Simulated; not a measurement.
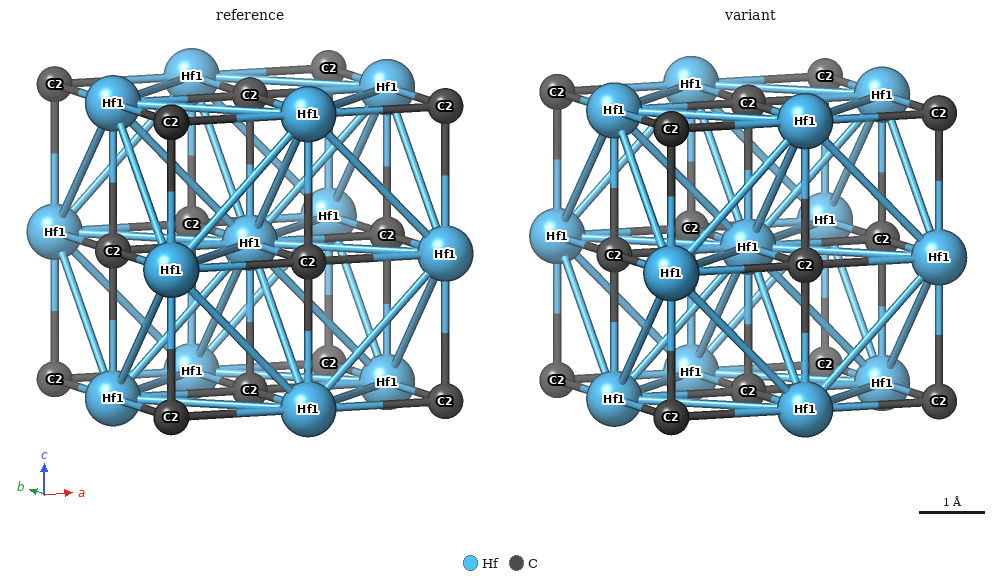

Left: a symmetric starting cell of HfC. Right: the same structure after one change, at the same scale. A ball-and-stick model of the conventional cell (4 times the calculation's cell), seen slightly off an axis. Lengths and directions refer to the drawn axes.

Computed with an electronic-structure code, DFT PBEsol, scalar-relativistic, plane waves, PAW. (plane-wave cutoff 420 eV; k-point mesh 16 × 16 × 16; occupations gaussian; smearing width 0.1 eV; no spin polarisation)

Question: What distinguishes the right structure from the left one?

Answer: All lengths are scaled by −2.3 % (volume −6.7 %), the atoms keeping their fractional coordinates. No relaxation follows. The starting cell wasn't computed here and needn't be at equilibrium, so the pressure needn't be due to the change alone.

Question: And its effect?

Answer: The pressure is 11.2 GPa (not all of it need come from the change, since the unchanged cell can be under pressure at this level too). All forces vanish by symmetry. Near-neighbour distances before and after: Hf–Hf 3.288 → 3.213 Å, C–Hf 2.325 → 2.272 Å. The space group stays Fm-3m (No. 225).

Cost: the PBEsol single point behind this (2 atoms in its input) took 11 s of wall time on one thread (processor not recorded). Launch command: `dft run input.yaml --threads 1 --pin off --max-ram 1331MiB --backend cpu --events-out ev --progress --plain --runs-dir out`. The program was a development build.
